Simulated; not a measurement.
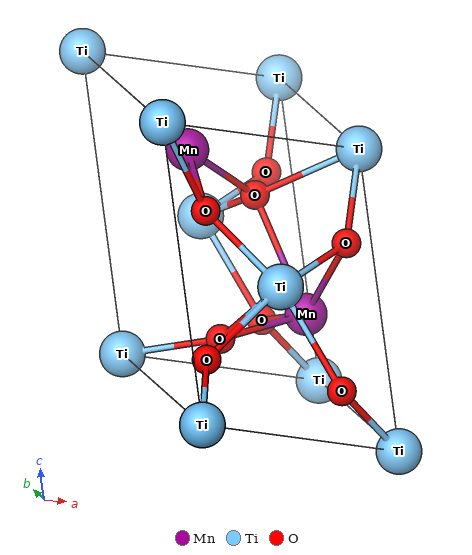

Structure drawing (ball-and-stick), viewed slightly off an axis. Atoms at the boundary of the simulation cell (the box) are drawn once for each face, edge or corner they touch.

```xyz
10
Lattice="2.6390 4.5708 0.0000 -2.6390 4.5708 0.0000 -2.6390 1.5236 4.6307" Properties=species:S:1:pos:R:3 pbc="T T T"
Mn   -2.6390    4.5708    3.8364
Mn    0.0000    6.0944    1.5211
Ti    0.0000    0.0000    0.0000
Ti    0.0000    3.0472    2.3153
O    -0.5872    1.5664    0.8808
O    -1.0630    7.8499    0.8808
O    -0.9888    4.2961    0.8808
O    -1.6501    2.7725    3.1961
O    -2.0518    9.1845    3.1961
O    -1.5760    6.3263    3.1961
```

Theory: DFT, PAW plane waves, r2SCAN. Numerical settings: plane-wave cutoff 500 eV, a 7×7×7 grid in reciprocal space, Fermi-Dirac smearing of 0.1 eV, no spin polarisation (a spin-restricted run, not always the ground state). The pressure of the cell is -21 GPa.

List the Bader charges.

Ti +2.31 e; Mn +1.39 e; O -1.23 e.

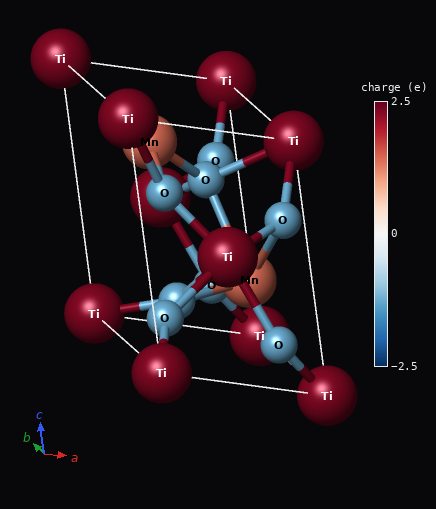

The atoms coloured by those charges.

The structure is a structure as deposited in the Crystallography Open Database, scaled to 104.3 % of the listed volume; no relaxation was done. The program was used for an electronic-structure calculation on it.

At this level of theory the cell isn't at rest (stretched, at -21 GPa and force components up to 2.3 eV/Å), so its distances can differ from those at equilibrium, the more so the softer the solid.

The run behind this (10 atoms in its input) took 2.1 min of wall time on one thread (processor not recorded). The program was a development build.
